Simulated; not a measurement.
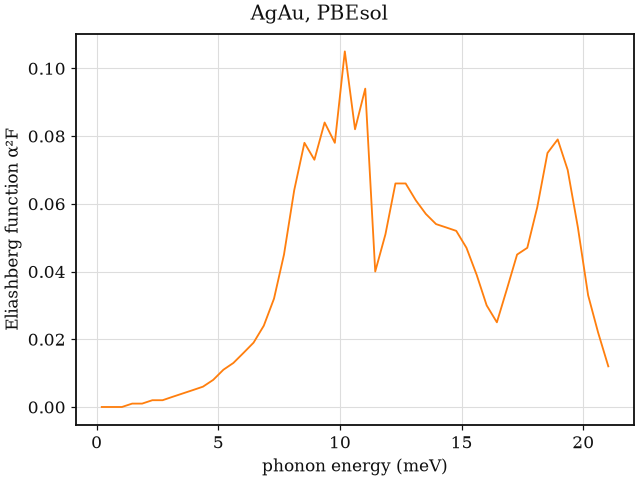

How it was computed, with an electronic-structure code: plane-wave density functional theory, PAW datasets, Methfessel-Paxton smearing 0.2 eV: Eliashberg function alpha2F from a displaced supercell, averaged over each step of the axis. Level: PBEsol, no spin polarisation.

| setting | value |
| --- | --- |
| PAW set | soft_2 |
| wave cutoff | 420 eV |
| k mesh | 14×14×14 |
| supercell | (2, 2, 2) |
| fine mesh | 28×28×28 |

Cell as given: a = 4.960 Å, b = 4.960 Å, c = 4.960 Å, α = 33.78°, β = 33.78°, γ = 33.78°; 2 atoms.

Eliashberg function α²F against phonon energy for AgAu, space group R-3m (No. 166).

The strongest peak lies near 10.2 meV, with others near 9.4, 11.0 and 18.9 meV; the spectrum ends near 21.2 meV.

Keep in mind: no spin-orbit coupling, which matters for these elements; not converged in the fine mesh; small supercell, couplings not converged in it.

The PBEsol phonon run behind this needed 15 min on 8 threads of Intel Xeon at 2.5 GHz (Skylake/Cascade Lake), with a peak memory of 5.6 GiB. The host was shared, so the time is rough. The program was a development build.
